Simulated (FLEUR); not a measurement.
**NiSi2: 5 runs along one coordinate**

System: NiSi2 (3 atoms in the cell).
Method: Kohn-Sham DFT of a periodic cell, BLYP, all-electron, spin-polarised (FLEUR MaX-R8.1 (later development tree)).

The 5 runs differ only in the geometry, by an even scaling of the cell at fixed fractional positions. The structure derives from an entry of the Crystallography Open Database.

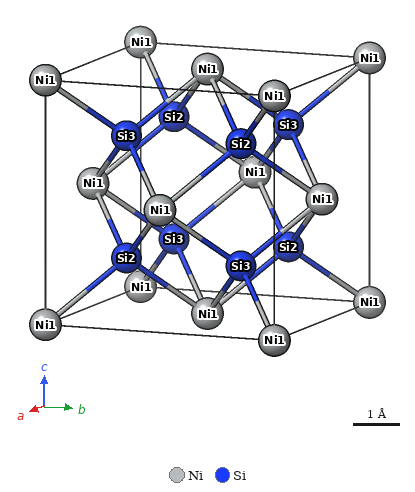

Figure 1. The structure of run 3 (ball-and-stick view of the cell 4 times as large as that of the calculation, set on its symmetry axes, seen slightly off an axis; atoms are numbered from 1 in the order of the input). An atom can appear more than once, as a periodic image.

**Input of run 3**
```
<?xml version="1.0" encoding="UTF-8" standalone="no"?>
<fleurInput fleurInputVersion="0.39">
   <comment>
      Si2Ni                                                                                               
   </comment>
   <calculationSetup>
      <cutoffs Kmax="5.27" Gmax="16.3" GmaxXC="16.3" numbands="0"/>
      <scfLoop itmax="60" minDistance="0.00001" maxIterBroyd="15" imix="Anderson" alpha="0.05" precondParam="0.0" spinf="2.0" sdNocoIR="T"/>
      <coreElectrons ctail="T" frcor="F" kcrel="0" coretail_lmax="0"/>
      <xcFunctional name="LibXC" relativisticCorrections="F">
         <LibXCName exchange="gga_x_b88" correlation="gga_c_lyp"/>
      </xcFunctional>
      <magnetism jspins="2"/>
      <soc l_soc="F" theta="0.0" phi="0.0" spav="F"/>
      <expertModes spex="0" secvar="F"/>
      <geometryOptimization l_f="F" forcealpha="1.0" forcemix="BFGS" epsdisp="0.00001" epsforce="0.00001"/>
      <ldaU l_linMix="F" mixParam="0.05" spinf="1.0"/>
   </calculationSetup>
   <cell>
      <bzIntegration valenceElectrons="42.0" mode="hist" fermiSmearingEnergy="0.00183747">
         <kPointListSelection listName="default-1"/>
         <!-- k-points included here -->
         <xi:include xmlns:xi="http://www.w3.org/2001/XInclude" href="kpts.xml"> </xi:include>
      </bzIntegration>
      <!-- symmetry operations included here -->
      <xi:include xmlns:xi="http://www.w3.org/2001/XInclude" href="sym.xml"> </xi:include>
      <bulkLattice scale="1.0000000000">
         <bravaisMatrix>
            <row-1>    0.0000000000000000     5.1079297147937996     5.1079297147937996</row-1>
            <row-2>    5.1079297147937996     0.0000000000000000     5.1079297147937996</row-2>
            <row-3>    5.1079297147937996     5.1079297147937996     0.0000000000000000</row-3>
         </bravaisMatrix>
      </bulkLattice>
   </cell>
   <atomSpecies>
      <species name="Nickel (Ni1.000" element="Ni" atomicNumber="28">
         <mtSphere radius="2.11" gridPoints="721" logIncrement="0.017"/>
         <atomicCutoffs lmax="9" lnonsphr="9"/>
         <electronConfig flipSpins="F">
            <coreConfig>(1s1/2) (2s1/2) (2p1/2) (2p3/2)</coreConfig>
            <valenceConfig>(3s1/2) (3p1/2) (3p3/2) (4s1/2) (3d3/2) (3d5/2)</valenceConfig>
            <stateOccupation state="(3d3/2)" spinUp="1.6" spinDown="1.6"/>
            <stateOccupation state="(3d5/2)" spinUp="2.9" spinDown="1.9"/>
         </electronConfig>
         <energyParameters s="4" p="4" d="3" f="4"/>
         <lo type="SCLO" l="0" n="3" eDeriv="0"/>
         <lo type="SCLO" l="1" n="3" eDeriv="0"/>
         <lo type="SCLO" l="1" n="3" eDeriv="1"/>
         <lo type="SCLO" l="2" n="3" eDeriv="2"/>
         <lo type="SCLO" l="3" n="4" eDeriv="2"/>
      </species>
      <species name="Silicon (Si)" element="Si" atomicNumber="14">
         <mtSphere radius="1.86" gridPoints="635" logIncrement="0.018"/>
         <atomicCutoffs lmax="8" lnonsphr="8"/>
         <electronConfig flipSpins="F">
            <coreConfig>(1s1/2)</coreConfig>
            <valenceConfig>(2s1/2) (2p1/2) (2p3/2) (3s1/2) (3p1/2) (3p3/2)</valenceConfig>
            <stateOccupation state="(3p1/2)" spinUp="0.333333" spinDown="0.333333"/>
            <stateOccupation state="(3p3/2)" spinUp="0.666667" spinDown="0.666667"/>
         </electronConfig>
         <energyParameters s="3" p="3" d="3" f="4"/>
         <lo type="SCLO" l="0" n="2" eDeriv="0"/>
         <lo type="SCLO" l="1" n="2" eDeriv="0"/>
         <lo type="SCLO" l="2" n="3" eDeriv="2"/>
         <lo type="SCLO" l="3" n="4" eDeriv="2"/>
      </species>
   </atomSpecies>
   <atomGroups>
      <atomGroup species="Nickel (Ni1.000">
         <relPos label="                   1">.0000000000 .0000000000 .0000000000</relPos>
         <force calculate="T" relaxXYZ="TTT"/>
      </atomGroup>
      <atomGroup species="Silicon (Si)">
         <relPos label="                   2">-1.000/4.000 -1.000/4.000 -1.000/4.000</relPos>
         <relPos label="                   3">1.000/4.000 1.000/4.000 1.000/4.000</relPos>
         <force calculate="T" relaxXYZ="TTT"/>
      </atomGroup>
   </atomGroups>
   <output dos="F" band="F" slice="F">
      <checks vchk="F" cdinf="F"/>
      <bandDOS minEnergy="-.5*Htr" maxEnergy="0.5*Htr" sigma="0.015" storeEVData="T"/>
      <vacuumDOS vacdos="F" integ="F" star="F" nstars="0" locx1="0.0" locy1="0.0" locx2="0.0" locy2="0.0" nstm="0" tworkf="0.0"/>
      <unfoldingBand unfoldBand="F" supercellX="1" supercellY="1" supercellZ="1"/>
      <plotting iplot="0" polar="F">
         <plot TwoD="T" vec1="  1.0  0.0  0.0" vec2="  0.0  1.0  0.0" vec3="  0.0  0.0  1.0" zero="  0.0  0.0  0.0" file="plot"/>
      </plotting>
      <chargeDensitySlicing numkpt="0" minEigenval="0.0" maxEigenval="0.0" nnne="0" pallst="F"/>
      <specialOutput eonly="F"/>
      <moessbauerParams electricFieldGradient="T" isomerShift="T" coreHyperfine="T" valenceHyperfine="T"/>
      <magneticCircularDichroism mcd="F" energyLo="-10.0" energyUp="0.0"/>
   </output>
  <!-- We include the file relax.xml here to enable relaxations (see documentation) -->
  <xi:include xmlns:xi="http://www.w3.org/2001/XInclude" href="relax.xml"> <xi:fallback/> </xi:include>
</fleurInput>
```

Command:
```bash
inpgen -f crystal.txt -profile fastHighL; fleur_MPI
```

Lattice vectors (Å) and fractional positions of run 3:
```
   0.000000    2.703000    2.703000
   2.703000    0.000000    2.703000
   2.703000    2.703000    0.000000
Ni  0.000000  0.000000  0.000000
Si  0.750000  0.750000  0.750000
Si  0.250000  0.250000  0.250000
```

Run 4 has the same physical settings and fractional positions; its lattice vectors (Å) are:
```
   0.000000    2.738570    2.738570
   2.738570    0.000000    2.738570
   2.738570    2.738570    0.000000
```

**Results, with one run withheld**

| run | volume per atom (Å³) | free energy per atom, from the lowest run given (meV) |
| --- | --- | --- |
| 1 | 12.376 | 112.39 |
| 2 | 12.639 | 78.82 |
| 3 | 13.166 | 31.39 |
| 4 | 13.692 | ? |
| 5 | 13.956 | 0.00 |

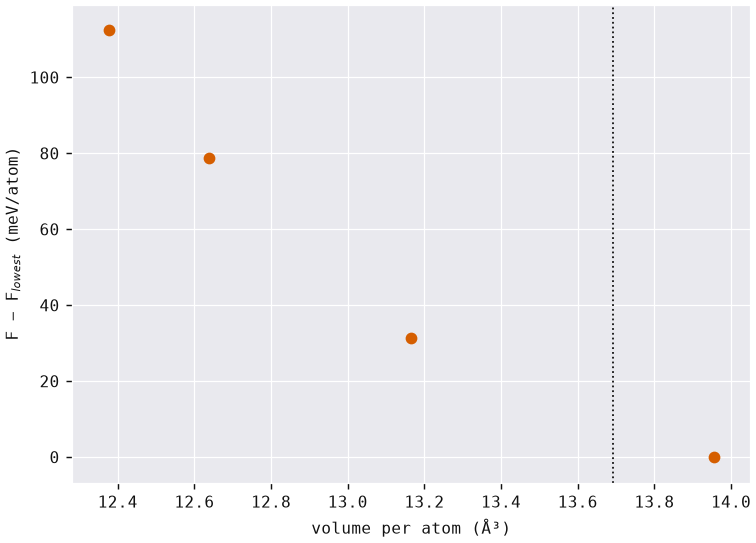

Figure 2. Free energy per atom of the runs given; the dotted line marks run 4.

Estimate the energy of run 4 from the others.

A quadratic polynomial in V^(−2/3) (the Birch–Murnaghan form), fitted to the 4 runs given, misses them by at most 0.11 meV per atom. With x = V^(−2/3) − 0.18077 Å⁻², it reads F = 42.851 + 8713.6 x + 4.2696e+05 x² (meV per atom). At run 4 it gives 5.78 meV per atom, and the run itself gives 5.81. The fit has no minimum inside this range.

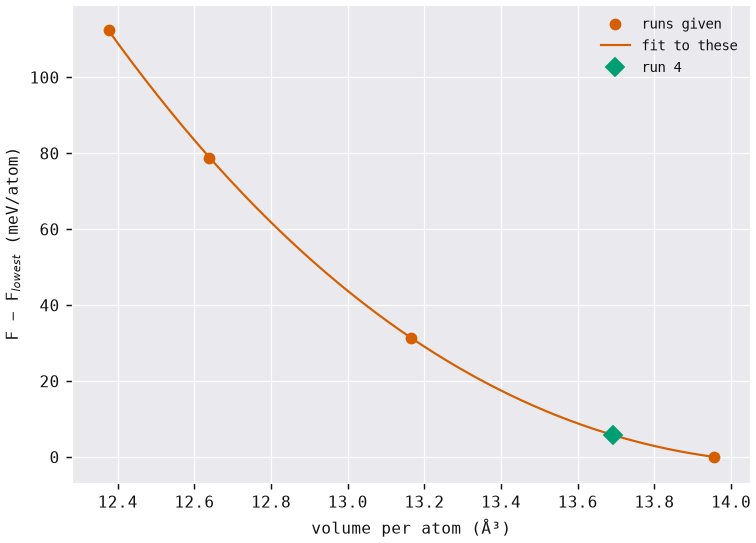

Figure 3. The fit and the withheld run.

**Output (run 4)**
```
Welcome to FLEUR        (www.flapw.de)
      MaX-Release 8.1          (www.max-centre.eu)
 func_ids         131         106         131         106
The functional 'Becke 88' is an exchange functional, it belongs to the 'GGA' family and is defined in the reference(s):
[1] A. D. Becke.,  Phys. Rev. A 38, 3098 (1988)
The functional 'Lee, Yang & Parr' is a correlation functional, it belongs to the 'GGA' family and is defined in the reference(s):
[1] C. Lee, W. Yang, and R. G. Parr.,  Phys. Rev. B 37, 785 (1988)
[2] B. Miehlich, A. Savin, H. Stoll, and H. Preuss.,  Chem. Phys. Lett. 157, 200 (1989)
 Using same functional for VXC and EXC

 ========== k-point set info ==========
 Selected k-point list: default-1
 k-point list type: mesh
 9 x 9 x 9
 Number of k points: 35

 ------------Calculation Setup---------------------------
 Number of MPI-tasks      :            1
 Number of PE/node        :            1
 Number of OMP-threads    :            1
 Most efficient MPI parallelization for:
           1           5           7          35
 Additional eigenvalue parallelization possible
 Number of basis functions:          806
 Approximate size of matrices (H+S) per k-point:         0.010 GB
 --------------------------------------------------------

 Iteration:     1   Distance:      31.78902029 me/bohr^3

 Iteration:     2   Distance:      24.30376082 me/bohr^3

 Iteration:     3   Distance:      17.90446258 me/bohr^3

 Iteration:     4   Distance:      33.97801875 me/bohr^3

 Iteration:     5   Distance:      10.92005557 me/bohr^3

 Iteration:     6   Distance:      13.49385313 me/bohr^3

 Iteration:     7   Distance:       3.01794609 me/bohr^3

 Iteration:     8   Distance:       2.75123259 me/bohr^3

 Iteration:     9   Distance:       1.44481826 me/bohr^3

 Iteration:    10   Distance:       2.76602737 me/bohr^3

 Iteration:    11   Distance:       1.88909055 me/bohr^3

 Iteration:    12   Distance:       0.56319314 me/bohr^3

 Iteration:    13   Distance:       0.03387223 me/bohr^3

 Iteration:    14   Distance:       0.04386764 me/bohr^3

 Iteration:    15   Distance:       0.00232381 me/bohr^3

 Iteration:    16   Distance:       0.00194726 me/bohr^3

 Iteration:    17   Distance:       0.00150836 me/bohr^3

 Iteration:    18   Distance:       0.00032773 me/bohr^3

 Iteration:    19   Distance:       0.00010771 me/bohr^3

 Iteration:    20   Distance:       0.00002530 me/bohr^3

 Iteration:    21   Distance:       0.00003342 me/bohr^3

 Iteration:    22   Distance:       0.00000408 me/bohr^3

 ********************************************************************
 Run finished successfully
 Stop message:
   all done
 ********************************************************************
```

Timing: 5 timed runs behind this (BLYP equation of state; inputs of 3 atoms) needed 5.7 to 7.1 min of wall time each (median 6.1 min), on one thread of Intel Xeon Platinum 8375C (Ice Lake). The hosts were shared with other jobs.
